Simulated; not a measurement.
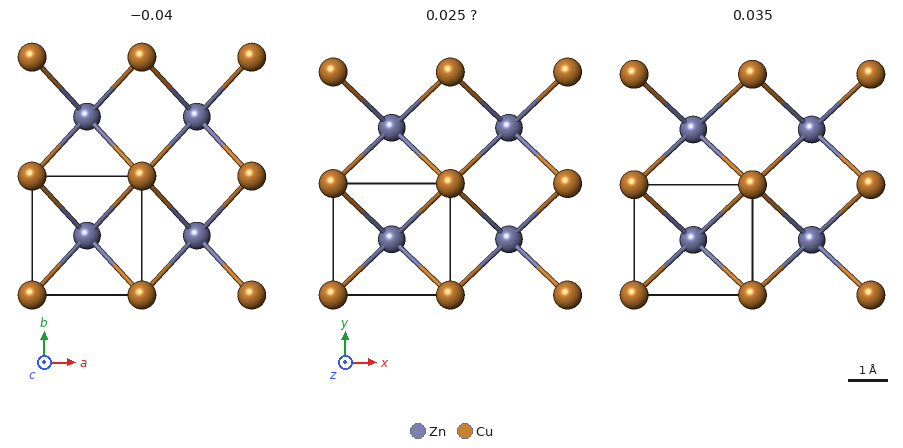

A scan of solid ZnCu (Pm-3m): the cell is strained along x and oppositely along y, with the atoms kept at their fractional coordinates. x, y and z are the Cartesian axes of the input. Style: ball-and-stick. Shown: the cell of the calculation, repeated 2 × 2 × 3 with one cell outlined, along the c axis.

The calculation used an electronic-structure code, DFT PBE, scalar-relativistic, plane waves, PAW. Set-up: plane-wave cutoff 420 eV; k-point mesh 16 × 16 × 16; occupations gaussian; smearing width 0.15 eV; no spin polarisation. Energies (free energies at the smearing named) are counted from the cell as listed in its source, which wasn't relaxed.

| strain | ΔE (meV/atom) |
| --- | --- |
| −0.040 | 1.53 |
| −0.020 | 0.05 |
| 0.000 | 0.00 |
| 0.005 | −0.01 |
| 0.010 | −0.01 |
| 0.015 | 0.00 |
| 0.025 | ? |
| 0.030 | 0.48 |
| 0.035 | 0.93 |

**Fill in the missing row.**

A straight line between the two neighbours gives 0.32 meV/atom. A cubic through the four nearest rows (0.010, 0.015, 0.030, 0.035) gives, with Lagrange weights, (−0.2000)(−0.01) + (0.5000)(0.00) + (1.0000)(0.48) + (−0.3000)(0.93) = 0.20 meV/atom. The calculation gives 0.19 meV/atom, so the cubic is 0.01 meV/atom too high and the straight line 0.13 meV/atom too high, as the curve bends upwards here.

The whole profile:

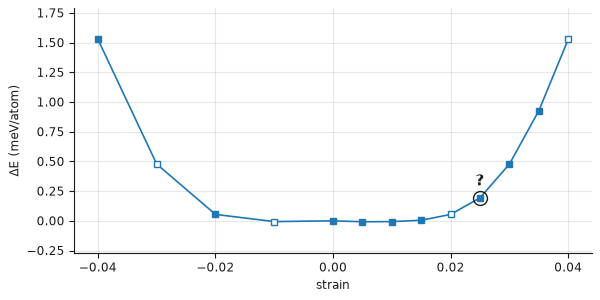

Run times: 9 of the runs behind this (PBE single point; inputs of 2 atoms) took 5 to 24 s of wall time each (median 17 s), on one thread of Arm Neoverse V1. Launch command: `dft run input.yaml --threads 1 --pin off --max-ram 2560MiB --backend cpu --events-out ev --progress --plain --runs-dir out`. The hosts were shared, so the times are rough. The program was a development build.
